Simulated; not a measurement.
**Run report: Ti$_{6}$O, single-point calculation (part 1 of 2)**

Ti$_{6}$O (slab, 28 atoms in the cell), computed with DFT PBE, scalar-relativistic, plane waves, PAW, no spin polarisation.

The structure derives from an entry of the Crystallography Open Database. It belongs to a series of runs on one base structure; here: (1 0 1) slab cut from the bulk. Figures and captions count atoms from 1; the log counts them from 0 in places.

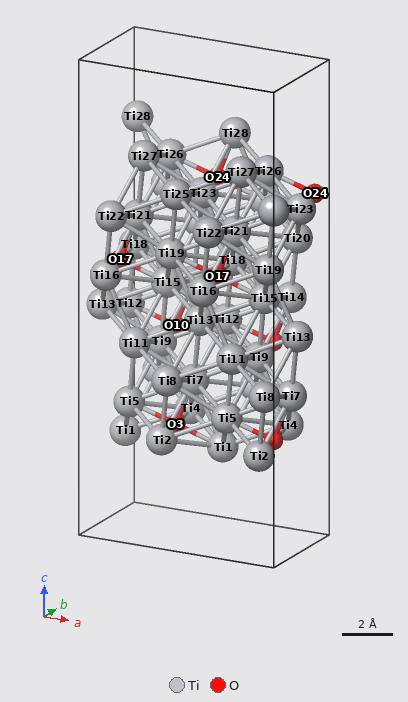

The input geometry (ball-and-stick view of the 2 × 1 repeat of the cell, with the vacuum cut short, seen slightly off an axis; atoms are numbered from 1 in the order of the input). An atom can appear more than once, as a periodic image.

## The input
```yaml
crystal:
  lattice:
    - [5.114891964, 0.0, 0.0]
    - [-2.557445982, 6.4943488937, 0.0]
    - [0.0, 0.0, 27.4767575621]
  atoms:
    - { symbol: Ti, position: [0.1333436382, 0.6044082398, 0.2729579712] }
    - { symbol: Ti, position: [0.7515633731, 0.171987228, 0.2952857812] }
    - { symbol: O, position: [0.7326124551, 0.4652249102, 0.303641355] }
    - { symbol: Ti, position: [0.7136615371, 0.7584625924, 0.3119969288] }
    - { symbol: Ti, position: [0.331881272, 0.3260415806, 0.3343247387] }
    - { symbol: Ti, position: [0.2922196395, 0.9155787973, 0.3518117912] }
    - { symbol: Ti, position: [0.9056177258, 0.4800959333, 0.3733636963] }
    - { symbol: Ti, position: [0.8659560933, 0.06963315, 0.3908507487] }
    - { symbol: Ti, position: [0.4841758282, 0.6372121382, 0.4131785587] }
    - { symbol: O, position: [0.4652249102, 0.9304498204, 0.4215341325] }
    - { symbol: Ti, position: [0.4462739922, 0.2236875026, 0.4298897063] }
    - { symbol: Ti, position: [0.0644937271, 0.7912664909, 0.4522175162] }
    - { symbol: Ti, position: [0.0248320946, 0.3808037075, 0.4697045687] }
    - { symbol: Ti, position: [0.6382301809, 0.9453208435, 0.4912564738] }
    - { symbol: Ti, position: [0.5985685484, 0.5348580602, 0.5087435262] }
    - { symbol: Ti, position: [0.2167882833, 0.1024370484, 0.5310713362] }
    - { symbol: O, position: [0.1978373653, 0.3956747306, 0.53942691] }
    - { symbol: Ti, position: [0.1788864473, 0.6889124129, 0.5477824838] }
    - { symbol: Ti, position: [0.7971061822, 0.2564914011, 0.5701102937] }
    - { symbol: Ti, position: [0.7574445497, 0.8460286177, 0.5875973462] }
    - { symbol: Ti, position: [0.370842636, 0.4105457537, 0.6091492513] }
    - { symbol: Ti, position: [0.3311810035, 8.29704e-05, 0.6266363037] }
    - { symbol: Ti, position: [0.9494007385, 0.5676619586, 0.6489641137] }
    - { symbol: O, position: [0.9304498204, 0.8608996408, 0.6573196875] }
    - { symbol: Ti, position: [0.9114989024, 0.1541373231, 0.6656752613] }
    - { symbol: Ti, position: [0.5297186374, 0.7217163113, 0.6880030712] }
    - { symbol: Ti, position: [0.4900570048, 0.311253528, 0.7054901237] }
    - { symbol: Ti, position: [0.1034550911, 0.8757706639, 0.7270420288] }
basis:
  ecutwfc: 420
kpoints:
  mp_grid: { grid: [7, 6, 1] }
hamiltonian:
  xc: pbe
scf:
  occupations: { method: gaussian, width: 0.1 }
output:
  forces: true
  stress: true
  eigenvalues: true
  write_density: true
  write_potential: true
  elf: true
  volumetric_format: npy
efield:
  axis: 3
  dipole_correction: true
  ramp_width: 0.04
```

Hardware: 4 threads of Arm Neoverse V2, 24 GiB of memory available, shared host.

Command:
```bash
dft run input.yaml --threads 4 --pin off --max-ram 10240MiB --backend cpu --events-out ev --progress --plain --runs-dir out
```

## Log
```
Engine: dft, aarch64-unknown-linux-gnu
Pseudopotentials: kind: paw
Pseudopotential: Ti, paw, valence charge 12, recommended cutoff 420 eV (normal), Ti.paw
Pseudopotential: O, paw, valence charge 6, recommended cutoff 420 eV (normal), O.paw
Functional definition: PBE
  parameter kappa = 0.804
  parameter beta = 0.06672455060314922
  exchange = pbe_x(kappa = kappa, mu = beta*pi^2/3)
  correlation = pbe_c(beta = beta)
Crystal: 28 atoms, lattice volume = 912.720 Å³
Basis set: ecut = 420 eV, 17915 PW (Γ), exchange–correlation on 72×96×384 points (8 copies of the dense FFT grid, shifted against one another)
Bands: 188, of which v1, the nominal top of the filled ones, is band 156 counted from 1 (155 counted from 0)
Symmetry: 1 space group operations
Space group: P1 (ITA 1), of the structure as read, at distance tolerance 9.7e-5 Å
k-points: 22 of 42 (time reversal used)
Non-local potential: Ti, projectors of the file, l = 0: 3, l = 1: 2, l = 2: 3, l = 3: 1
Non-local potential: O, projectors of the file, l = 0: 2, l = 1: 2, l = 2: 1
PAW form: soft (Blöchl's): semilocal exchange-correlation on the pseudo side does not see the compensation charge
PAW one-centre angular grid: Ti, 590 points (default); XC on 64 Gauss nodes
PAW one-centre angular grid: O, 110 points (default); XC on 64 Gauss nodes
Initial density: superposition of atomic densities (neutral atoms: chi_scale 0, normalization atom), corrected by the library's trained network
Initial wavefunctions: pseudopotential atomic-orbital guess
Functional: x = pbe(κ = 0.804, μ = 0.2195149727645171), c = pbe(β = 0.06672455060314922)
SCF iter   1: F=—  HF=-62264.627776 eV  |F-HF|=—  |Δ(HF+E_count)|=         —  Δρ=8.99e-3  dr2=1.16e1  ethr=1.77e-3  p=-0.035 e·Å  D=-6.85e-3 V/Å  ΔV_dip=0.19 eV  dr2_dipole=6.46e0  V_vac-E_F(+/−)=3.54/3.35 eV  ⟨swp⟩=8.5  Hψ=19427  notcnv=0
efield: sawtooth ramp at fractional position 0.9800 (placed from the atoms, in the widest stretch of the axis that holds none; the zero of the levels goes with the place), width 0.0400; the density the first Hamiltonian is built on has a dipole p = -0.035 e·Å; the dipole correction subtracts the counter field D = -6.85e-3 V/Å, which shifts the + side's vacuum level by +0.19 eV against the − side's; the planar-averaged density in the ramp window peaks in size at 5.1e-5 e/Å³
preconditioner: auto → LDOS  [metal: Δε(μ)=0.000 eV  Ē_g=3.323 eV  σ=0.100 eV  W_gap=0.00  n_scr=190 (ndim 8)  ℏωp=13.0 eV  f_vac=0.459  D(μ)=34.55/eV (n_scr^D=244)  β→1.0]
SCF iter   2: F=—  HF=-62264.531173 eV  |F-HF|=—  |Δ(HF+E_count)|=   9.66e-2  Δρ=4.54e-3  dr2=5.89e-1  ethr=1.77e-3  p=-0.007 e·Å  D=-1.30e-3 V/Å  ΔV_dip=0.04 eV  dr2_dipole=2.37e-1  V_vac-E_F(+/−)=3.27/3.24 eV  ⟨swp⟩=1.2  Hψ=4787  notcnv=0  defer=106
SCF iter   3: F=—  HF=-62264.512458 eV  |F-HF|=—  |Δ(HF+E_count)|=   1.87e-2  Δρ=1.96e-3  dr2=6.14e-2  ethr=1.89e-4  p=-0.014 e·Å  D=-2.82e-3 V/Å  ΔV_dip=0.08 eV  dr2_dipole=8.70e-3  V_vac-E_F(+/−)=3.30/3.22 eV  ⟨swp⟩=2.0  Hψ=5179  notcnv=0  defer=299
SCF iter   4: F=—  HF=-62264.507731 eV  |F-HF|=—  |Δ(HF+E_count)|=   4.73e-3  Δρ=6.95e-4  dr2=5.54e-3  ethr=1.97e-5  p=-0.015 e·Å  D=-2.92e-3 V/Å  ΔV_dip=0.08 eV  dr2_dipole=1.18e-4  V_vac-E_F(+/−)=3.28/3.19 eV  ⟨swp⟩=2.9  Hψ=5749  notcnv=0  defer=63
SCF iter   5: F=—  HF=-62264.507497 eV  |F-HF|=—  |Δ(HF+E_count)|=   2.34e-4  Δρ=2.68e-4  dr2=1.01e-3  ethr=1.77e-6  p=-0.016 e·Å  D=-3.17e-3 V/Å  ΔV_dip=0.09 eV  dr2_dipole=8.47e-5  V_vac-E_F(+/−)=3.26/3.17 eV  ⟨swp⟩=3.0  Hψ=5509  notcnv=0  defer=63
SCF iter   6: F=—  HF=-62264.507570 eV  |F-HF|=—  |Δ(HF+E_count)|=   7.27e-5  Δρ=1.09e-4  dr2=2.71e-4  ethr=3.23e-7  p=-0.017 e·Å  D=-3.42e-3 V/Å  ΔV_dip=0.09 eV  dr2_dipole=1.85e-5  V_vac-E_F(+/−)=3.25/3.16 eV  ⟨swp⟩=2.0  Hψ=5244  notcnv=0  defer=63
SCF iter   7: F=—  HF=-62264.507606 eV  |F-HF|=—  |Δ(HF+E_count)|=   3.64e-5  Δρ=5.15e-5  dr2=3.33e-5  ethr=8.67e-8  p=-0.018 e·Å  D=-3.63e-3 V/Å  ΔV_dip=0.10 eV  dr2_dipole=1.14e-6  V_vac-E_F(+/−)=3.25/3.15 eV  ⟨swp⟩=2.0  Hψ=5208  notcnv=0  defer=63
SCF iter   8: F=—  HF=-62264.508281 eV  |F-HF|=—  |Δ(HF+E_count)|=   6.75e-4  Δρ=1.98e-5  dr2=5.77e-6  ethr=1.07e-8  p=-0.019 e·Å  D=-3.71e-3 V/Å  ΔV_dip=0.10 eV  dr2_dipole=6.58e-7  V_vac-E_F(+/−)=3.24/3.14 eV  ⟨swp⟩=2.6  Hψ=5292  notcnv=0  defer=63
SCF iter   9: F=—  HF=-62264.508283 eV  |F-HF|=—  |Δ(HF+E_count)|=   1.55e-6  Δρ=7.61e-6  dr2=1.01e-6  ethr=1.85e-9  p=-0.019 e·Å  D=-3.75e-3 V/Å  ΔV_dip=0.10 eV  dr2_dipole=4.32e-10  V_vac-E_F(+/−)=3.24/3.14 eV  ⟨swp⟩=2.7  Hψ=5365  notcnv=0  defer=63
SCF iter  10: F=—  HF=-62264.508283 eV  |F-HF|=—  |Δ(HF+E_count)|=   3.65e-7  Δρ=2.92e-6  dr2=1.55e-7  ethr=3.23e-10  p=-0.019 e·Å  D=-3.77e-3 V/Å  ΔV_dip=0.10 eV  dr2_dipole=1.38e-8  V_vac-E_F(+/−)=3.24/3.14 eV  ⟨swp⟩=2.5  Hψ=5259  notcnv=0  defer=63
SCF iter  11: F=-62264.508283 eV  HF=-62264.508283 eV  |F-HF|=2.63e-8  |Δ(HF+E_count)|=   8.31e-8  Δρ=1.13e-6  dr2=3.59e-8  ethr=3.21e-11  p=-0.019 e·Å  D=-3.78e-3 V/Å  ΔV_dip=0.10 eV  dr2_dipole=8.16e-9  V_vac-E_F(+/−)=3.24/3.14 eV  ⟨swp⟩=25.8  Hψ=31204  notcnv=0
SCF 1 converged in 11 iterations: F = -62264.508283 eV  dr2 = 3.59e-8
  greatest PAW one-centre occupation: 0.999 electrons in one spin orbital (limit 2), on the Ti atom at site 6 (counted from 0), in its partial waves of l = 0
```

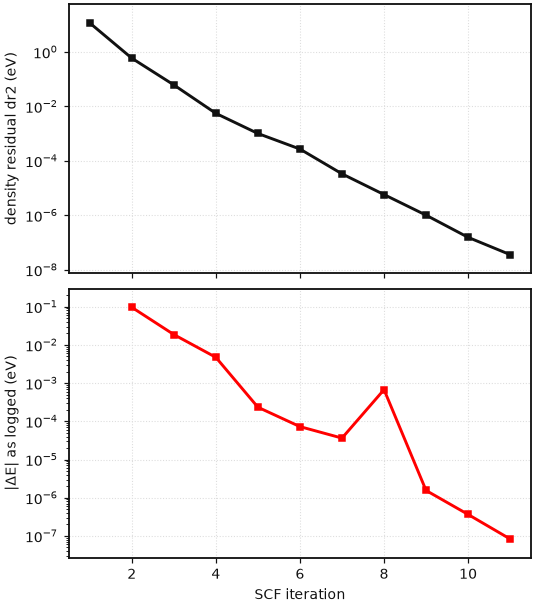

Convergence of the self-consistent field: density residual dr2 and size of the energy change against the SCF iteration. The residual falls at every step.

```
WARN: The output density's exchange-correlation potential varies sharply where the density is thin. Do not read a vacuum level from v_tot or v_xc, or from such a field of the output density. On a cell that repeats whose density bears no net charge and no dipole along the vacuum's axis use v_es (v_loc + v_h of the components); under efield.dipole_correction with no amplitude use v_es + v_field, which holds any external_charges[].barrier, or the levels of the report's work_function block, which leave it out; under a non-zero efield.amplitude the vacuum is tilted and has no level; on a cell that repeats and bears such a dipole with no correction it is tilted too, and efield.dipole_correction with no amplitude gives each side of its ramp a level where efield: is served; in a cell that repeats whose density bears a net charge (total_charge, or a fill off its count) it is curved and has none; of a slab under crystal.periodic whose density bears no net charge use v_es, which has a level on each side, short of where the two are joined; of another it falls or rises all the way out and has none; of a slab beside external_charges read slab_vacuum_level instead, which it has where they leave it neutral. The grid or the basis barely resolves most such structure, and the values can differ between equally converged runs; as a rule a tighter scf.convergence.dr2_threshold does not remove it. Where the density itself ripples (under the LDA too) a higher basis.ecutwfc lessens it. The files hold the spikes' plane waves up to the density's cutoff. Files: v_tot_of_output_density and the like, and their columns of v_z.tsv (output.write_potential); v_xc_of_output_density and the like, and their columns of v_comp_z.tsv (output.write_potential_components). Measured: with its Gaussian average of σ = 0.25 Å subtracted twice, the exchange-correlation potential is over 0.1 eV at 2271 of the grid points where the equally averaged density (valence and model cores) is under 1e-3 e/Å³, and 0.592 eV at the most among them, at an averaged density of 1.3e-7 e/Å³. See output.write_potential in the manual, Limitations
SCF converged after 11 iterations
Free energy (F): -62264.508283 eV
Harris-Foulkes:  -62264.508283 eV  (|F-HF|=2.63e-8)
Internal energy: -62264.318862 eV  (E = F + TS)
E sigma→0 (E₀):  -62264.413572 eV
Entropy (-TS):   -0.189421 eV (-6.765 meV/atom)
Fermi energy:    4.814919 eV
Dipole field:    D = -0.003722 V/Å  (p = -0.018775 e·Å, saw-weighted, corrected)
Work function:   Φ+ = 3.2439 eV   Φ− = 3.1416 eV
Levels:          The Fermi level and band energies are counted from a zero that moves with the ramp; work functions are not
--- Per-component energies (eV) ---
  E_band       = -6439.388808
  E_kinetic    = 7221.346892
  E_local      = -359510.136697  (includes V_loc(G=0)·N_el)
  E_nonlocal   = 388.719538
  E_hartree    = 176496.095416
  E_xc         = -2624.347038
  E_vxc        = -3290.088337  (∫ρ·V_xc dr)
  E_paw        = -25773.534243  (= ΣΔE_a)
  E_vpaw       = -4241.432680  (= ΣTr[D̂ρ^β])
  E_aug_tail   = 0.012295  (compensation charges beyond the density's cutoff)
  E_efield     = 0.000035  (sawtooth field / dipole correction)
  E_vefield    = -0.044034  (∫n·V_field dr)
  E_ewald      = 141537.524940
  E_smearing   = -0.189421  (= −TS)
  E_closure    = -0.000000  (closes the sum)
  Σ components = -62264.508283   (vs F -62264.508283, Δ=0.00e0)
--- Forces (eV/Å), atoms counted from 1 ---
  atom   1  Ti    -0.61167725     0.25434502     1.25452296
  atom   2  Ti     0.12924183     0.53668104     0.50808028
  atom   3  O      0.19457236    -0.29332600    -0.75016350
  atom   4  Ti     0.27632202    -0.93483405     0.79310946
  atom   5  Ti    -0.25317238     0.42990612    -0.49945968
  atom   6  Ti     0.21277769    -0.14567303    -0.62192809
  atom   7  Ti     0.06789340     0.20051160    -0.27451347
  atom   8  Ti    -0.07261098    -0.13672472    -0.27778319
  atom   9  Ti     0.04303322     0.09034092    -0.19874703
  atom  10  O     -0.00875997     0.02177191     0.04901008
  atom  11  Ti    -0.01869876     0.02927225    -0.02933919
  atom  12  Ti     0.06218009    -0.01358178     0.06133116
  atom  13  Ti    -0.00945041    -0.00329268    -0.00549691
  atom  14  Ti    -0.00920412    -0.02237079    -0.02211878
  atom  15  Ti    -0.02039822     0.02844957    -0.01865554
  atom  16  Ti     0.00755009    -0.02134115     0.02282765
  atom  17  O     -0.00741545     0.00986353    -0.00272231
  atom  18  Ti    -0.00388110     0.06924687    -0.06749117
  atom  19  Ti     0.07353132    -0.04886456     0.05111112
  atom  20  Ti     0.02008013     0.08050696     0.18596920
  atom  21  Ti     0.01239958     0.10270715     0.32210143
  atom  22  Ti    -0.11122194    -0.15765378     0.65054172
  atom  23  Ti    -0.12271596     0.20504842     0.60507244
  atom  24  O     -0.06733308     0.13446530     0.42005971
  atom  25  Ti     0.44429727    -0.15438547     0.37311713
  atom  26  Ti    -0.04238090     0.22871346    -0.67867925
  atom  27  Ti    -0.02252516    -0.25161496    -0.54746385
  atom  28  Ti    -0.16241281    -0.23815121    -1.30241330
  max |Σ_I F_I| component: 1.21e-4 eV/Å
--- Stress (GPa, compression-positive) ---
       -2.004008      -0.398339       0.080502
       -0.398339      -2.268869      -0.209922
        0.080502      -0.209922      -1.547565
  P = ⅓ Tr σ = -1.9401 GPa (-19.401 kbar)
--- Band table (eV; the first three rows and the last of 22) ---
```

Timing: the PBE single point behind this (28 atoms in its input) took 3.8 min on 4 threads of Arm Neoverse V2. The machine was shared with other jobs. The program was a development build.
